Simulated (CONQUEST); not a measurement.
**A series of single points on ScS**

System: ScS (Fm-3m, 4 atoms in the cell).
Method: Kohn-Sham DFT of a periodic cell, PBE, PseudoDojo NC PBE, no spin polarisation (CONQUEST 1.3).

The 7 runs differ only in the geometry, by an even scaling of the cell at fixed fractional positions. The structure derives from an entry of the Crystallography Open Database.

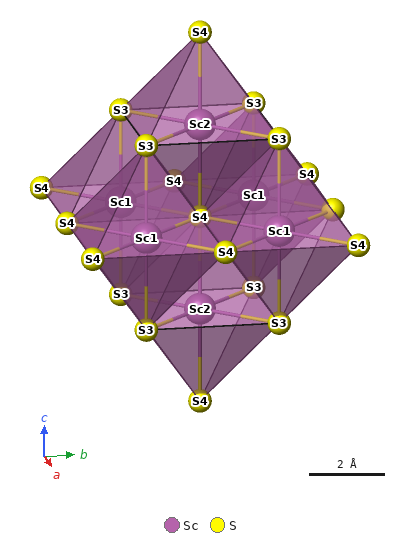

Figure 1. The structure of run 4 (polyhedral view of the cell of the calculation, seen slightly off an axis; polyhedra are completed across the faces of the cell; atoms are numbered from 1 in the order of the input).

## Input of run 4
```
IO.Title ScS
IO.Coordinates coords.dat
IO.FractionalAtomicCoords T
IO.Iprint 2
IO.Iprint_init 1
General.NumberOfSpecies 2
General.PseudopotentialType hamann
AtomMove.TypeOfRun static
AtomMove.FullStress T
Grid.PointsAlongX 40
Grid.PointsAlongY 40
Grid.PointsAlongZ 60
DM.SolutionMethod diagon
Diag.MPMesh T
Diag.GammaCentred T
Diag.MPMeshX 7
Diag.MPMeshY 7
Diag.MPMeshZ 5
Diag.kT 0.00183747
minE.SCTolerance 1e-6
SC.MaxIters 100
IO.AtomChargeOutput T
%block ChemicalSpeciesLabel
1 44.960 Sc
2 32.070 S
%endblock
```

Command:
```bash
Conquest
```

Lattice vectors (Å) and fractional positions of run 4:
```
   3.652914    0.000000    0.000000
   0.000000    3.652914    0.000000
   0.000000    0.000000    5.166000
Sc  0.000000  0.000000  0.500000
Sc  0.500000  0.500000  0.000000
S   0.000000  0.000000  0.000000
S   0.500000  0.500000  0.500000
```

Run 5 has the same physical settings and fractional positions; its lattice vectors (Å) are:
```
   3.677106    0.000000    0.000000
   0.000000    3.677106    0.000000
   0.000000    0.000000    5.200213
```

## Results, with one run withheld

| run | volume per atom (Å³) | free energy per atom, from the lowest run given (meV) | pressure (GPa) |
| --- | --- | --- | --- |
| 1 | 16.199 | 49.47 | 11.22 |
| 2 | 16.544 | 28.26 | 8.30 |
| 3 | 16.889 | 13.43 | 5.57 |
| 4 | 17.233 | 3.87 | 3.22 |
| 5 | 17.578 | ? | ? |
| 6 | 17.923 | 0.00 | −1.00 |
| 7 | 18.267 | 3.78 | −2.58 |

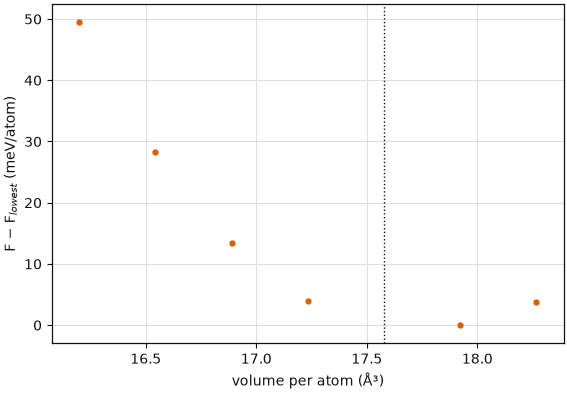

Figure 2. Free energy per atom of the runs given; the dotted line marks run 5.

What should run 5 give?

A cubic polynomial in V^(−2/3) (the Birch–Murnaghan form), fitted to the 6 runs given, misses them by at most 0.19 meV per atom. With x = V^(−2/3) − 0.15037 Å⁻², it reads F = 5.8266 + 3925.6 x + 5.9758e+05 x² + 2.5202e+06 x³ (meV per atom). At run 5 it gives −0.24 meV per atom, and the run itself gives −0.28. The slope of the fit gives a pressure −dF/dV of 0.94 GPa there, and the run prints 0.73 GPa. The two needn't agree exactly: the fit is approximate, and the printed stress carries an error of its own. The fit has its minimum at 17.740 Å³ per atom, where V d²F/dV² gives 99.3 GPa: the bulk modulus at this level, since symmetry fixes the shape and the positions.

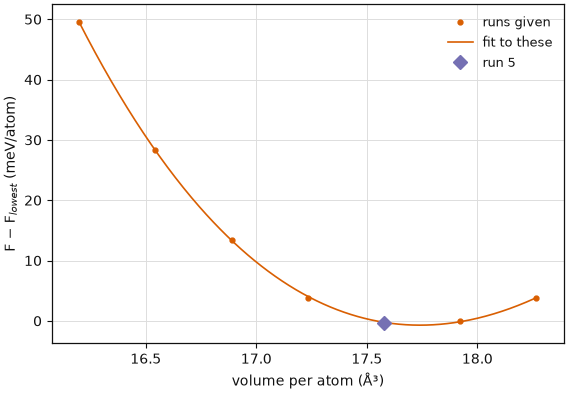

Figure 3. The fit and the withheld run.

## Some lines of the output (run 5)
```
[...]
          DFT Total Energy                 :      -119.089631927209695 Ha
          Free Energy (E-TS)               :      -119.113467604327269 Ha
          DFT Total Energy                 :      -119.106764259755153 Ha
          Free Energy (E-TS)               :      -119.111521932860583 Ha
          DFT Total Energy                 :      -119.111038786408955 Ha
          Free Energy (E-TS)               :      -119.111641591673646 Ha
          DFT Total Energy                 :      -119.111047911806580 Ha
          Free Energy (E-TS)               :      -119.111636955630843 Ha
          DFT Total Energy                 :      -119.111058688170033 Ha
          Free Energy (E-TS)               :      -119.111636900646943 Ha
          DFT Total Energy                 :      -119.111059369332366 Ha
      | Free Energy as E-TS      =      -119.111636900646943 Ha
      |* DFT total energy        =      -119.111059369332366 Ha
    force: Average pressure:      0.73137968 GPa
```

Notes: With a small basis of atomic orbitals these values can differ much from converged plane-wave results.

Cost: 7 timed runs behind this (PBE equation of state) took 63 to 74 s of wall time each (median 68 s), on one thread of Intel Xeon Platinum 8488C (Sapphire Rapids). The hosts were shared with other jobs, which can slow a run.
